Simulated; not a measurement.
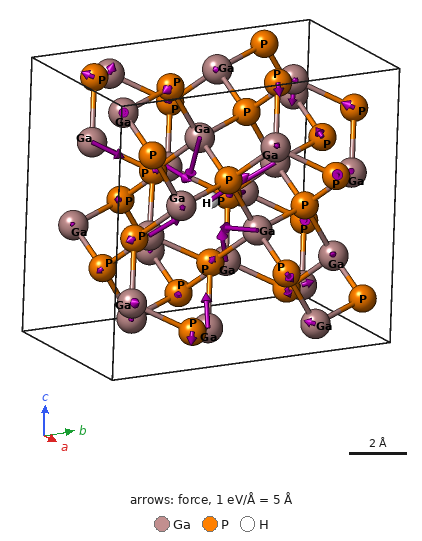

Starting geometry of a defect cell of composition Ga24P24H (cell charge −1) with the computed forces as purple arrows. The picture is a ball-and-stick view of the cell of the calculation (origin shifted), seen slightly off an axis.

Case: H interstitial, charge -1, atoms relaxed at the host's cell.

Theory: DFT PBE, scalar-relativistic, plane waves, PAW. Settings: plane-wave cutoff 420 eV; k-point mesh 2 × 2 × 2; occupations gaussian; smearing width 0.01 eV; mesh shifted by (0.5, 0.5, 0.5); no spin polarisation; atoms relaxed in a fixed cell; force threshold 0.025 eV/Å; at most 45 steps.

Q: Is this structure relaxed? If not, where do the atoms go?

A: It isn't relaxed: the largest force vector, on H atoms, is 0.39 eV/Å. The final displacements follow the starting forces only in part (cosine between the two patterns 0.47). The H atom moves most: 0.90 Å along [1 1 1]. Largest moves by element: H 0.90 Å, Ga 0.23 Å, P 0.11 Å. The cell doesn't change. Near-neighbour distances that change, for instance: Ga–H 2.794 → 2.138 Å, Ga–P 2.388 → 2.509 Å, Ga–P 2.405 → 2.379 Å, Ga–P 2.391 → 2.371 Å. Bond angles that change, for instance: Ga–P–Ga 108.5° → 95.4°, Ga–P–Ga 109.2° → 115.9°, P–Ga–P 109.0° → 102.5°. After 7 accepted moves (9 points after the start) the energy has fallen by 0.432 eV per cell of the calculation. Largest force component: 0.39 eV/Å at the start, 0.0027 eV/Å at the end. The line search rejected the trial step at point 8 of the run, counted from 0. 1 step only repeated the SCF at the same geometry. The forces were under the threshold at step 6 (counted from 0), but the run went on from there. Cost: 2.3 min on 4 threads of Intel(R) Xeon(R) 6975P-C (Granite Rapids), on a shared host, peak memory 2.7 GiB.

Limits of the set-up: the cell is charged, on a uniform background, and energies carry no finite-size correction.
